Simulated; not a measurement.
A series of calculations on YIr2

Part 1: Relaxation

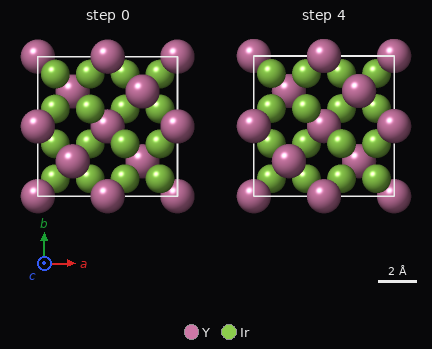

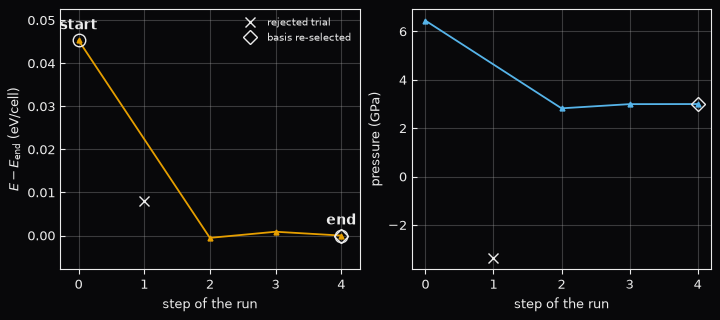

First and last geometry of a relaxation of solid YIr$_{2}$ (set up in Fd-3m), with the history of the run. Style: spheres-only. Shown: the conventional cell (4 times the calculation's cell), along the c axis. Lengths and directions refer to the drawn axes.

Case: relaxed at 3 GPa.

These are results of an electronic-structure code, DFT r2SCAN, scalar-relativistic, plane waves, PAW, not measurements. Set-up: plane-wave cutoff 500 eV; k-point mesh 8 × 8 × 8; occupations gaussian; smearing width 0.1 eV; target pressure 3 GPa; no spin polarisation; cell and atoms relaxed; force threshold 0.008 eV/Å; at most 50 steps.

Question: Did the run converge, and what did it change?

Answer: It converged. Over 2 accepted moves (4 points after the start) the energy falls by 45.3 meV per cell of the calculation. With the target pressure of 3 GPa, the enthalpy E + pV changes by −16.4 meV per cell of the calculation. All forces vanish by symmetry, so only the cell relaxes. Pressure: 6.45 GPa at the start and 3.00 GPa at the end. The line search rejected the trial step at point 1 of the run, counted from 0. The SCF was repeated once at an unchanged geometry on a basis and grid sized afresh for the cell, which shifted the energy by 0.9 meV per cell of the calculation at most. The atoms keep their places relative to the cell (all moves are under 0.005 Å). The volume changes by +1.5 %, with a = b = c 7.468 → 7.505 Å (+0.5 %). Some distances before and after: Y–Y 3.234 → 3.250 Å, Ir–Y 3.096 → 3.111 Å, Ir–Ir 2.640 → 2.653 Å. The space group stays Fd-3m (No. 227). The run took 2.8 min on 1 thread of Arm Neoverse N1, on a shared host, peak memory 0.76 GiB.

Part 2: Relaxation

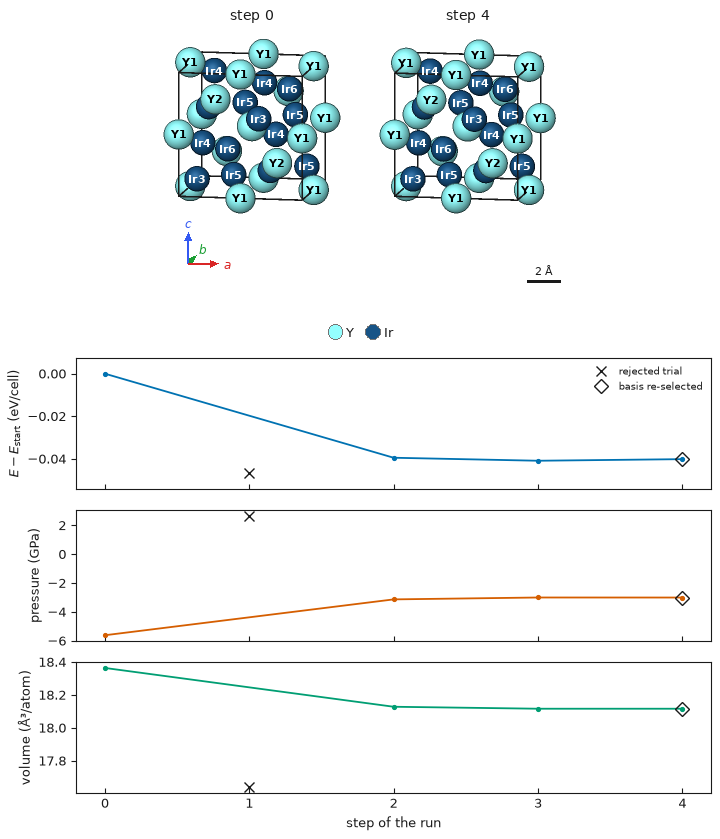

First and last geometry of a relaxation of crystalline YIr$_{2}$ (set up in Fd-3m), with the history of the run. The picture is a spheres-only view of the conventional cell (4 times the calculation's cell), seen slightly off an axis. Lengths and directions refer to the drawn axes.

Case: relaxed at -3 GPa.

Method: DFT r2SCAN, scalar-relativistic, plane waves, PAW.

Input file:
```yaml
crystal:
  lattice:
    - [0.0, 3.8050627509, 3.8050627509]
    - [3.8050627509, 0.0, 3.8050627509]
    - [3.8050627509, 3.8050627509, 0.0]
  atoms:
    - { symbol: "Y", position: [0.5, 0.5, 0.5] }
    - { symbol: "Y", position: [0.75, 0.75, 0.75] }
    - { symbol: Ir, position: [0.125, 0.125, 0.125] }
    - { symbol: Ir, position: [0.625, 0.125, 0.125] }
    - { symbol: Ir, position: [0.125, 0.125, 0.625] }
    - { symbol: Ir, position: [0.125, 0.625, 0.125] }
basis:
  ecutwfc: 500
kpoints:
  mp_grid: { grid: [8, 8, 8] }
hamiltonian:
  xc: r2scan
scf:
  occupations: { method: gaussian, width: 0.1 }
output:
  forces: true
  stress: true
  eigenvalues: true
relax:
  adjacent_minimum: "off"
  f_tol: 0.008
  max_steps: 50
  cell: { stress_tol: 0.08, p_target: -3.0 }
```

Run as
```bash
dft run input.yaml --threads 1 --pin off --max-ram 2560MiB --backend cpu --events-out ev --progress --plain --runs-dir out
```

### What do the curves and the structures tell?

It converged. No atom moves by more than 0.005 Å relative to the cell. Cell: a = b = c 7.610 → 7.576 Å (−0.5 %). Volume −1.3 %. Some distances before and after: Y1–Y2 3.295 → 3.280 Å, Y1–Ir3 3.155 → 3.141 Å, Ir3–Ir4 2.691 → 2.678 Å. The space group stays Fd-3m (No. 227). The energy falls by 40.1 meV per cell of the calculation in 2 accepted moves (4 points after the start). With the target pressure of -3 GPa, the enthalpy E + pV changes by −12.3 meV per cell of the calculation. All forces vanish by symmetry, so only the cell relaxes. The pressure goes from −5.62 to −3.00 GPa. The line search rejected the trial step at point 1 of the run, counted from 0. The SCF was repeated once at an unchanged geometry on a basis and grid sized afresh for the cell, which shifted the energy by 0.7 meV per cell of the calculation at most.

Part 3: Series

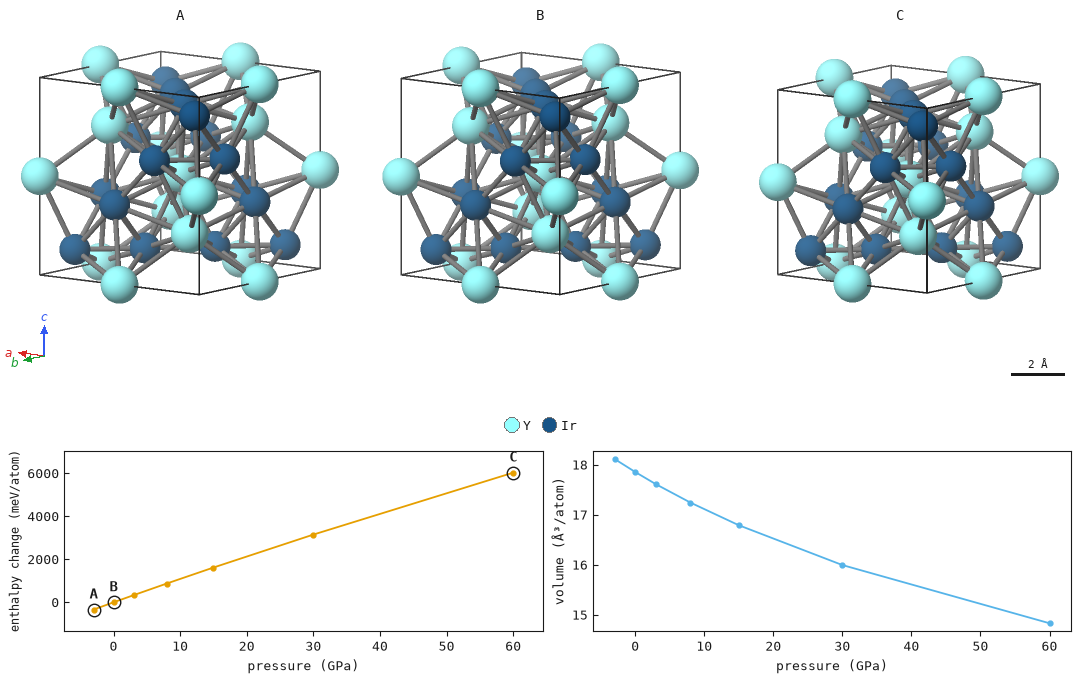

Members of a series of calculations on solid YIr2 (set up in Fd-3m), marked on the first curve. Style: ball-and-stick. Shown: the conventional cell (4 times the calculation's cell), from a free direction. Lengths and directions refer to the drawn axes.

These are results of DFT r2SCAN, scalar-relativistic, plane waves, PAW, not measurements. Settings: plane-wave cutoff 500 eV; occupations gaussian; smearing width 0.1 eV; no spin polarisation. The k-mesh is chosen for each cell (8×8×8, 10×10×10).

**Describe the series.**

The structure is relaxed at several pressures. A (pressure −3.0 GPa): enthalpy change −337 meV/atom, volume 18.12 Å³ per atom. B (pressure 0.0 GPa): enthalpy change 0.0 meV/atom, volume 17.86 Å³ per atom. C (pressure 60.0 GPa): enthalpy change 6033 meV/atom, volume 14.83 Å³ per atom. The rest compares A with C. Cell: a = b = c 7.576 → 7.087 Å (−6.4 %). Volume −18.1 %. Among the bonded contacts that change: Y–Y 3.280 → 3.069 Å, Ir–Y 3.141 → 2.938 Å, Ir–Ir 2.678 → 2.506 Å.
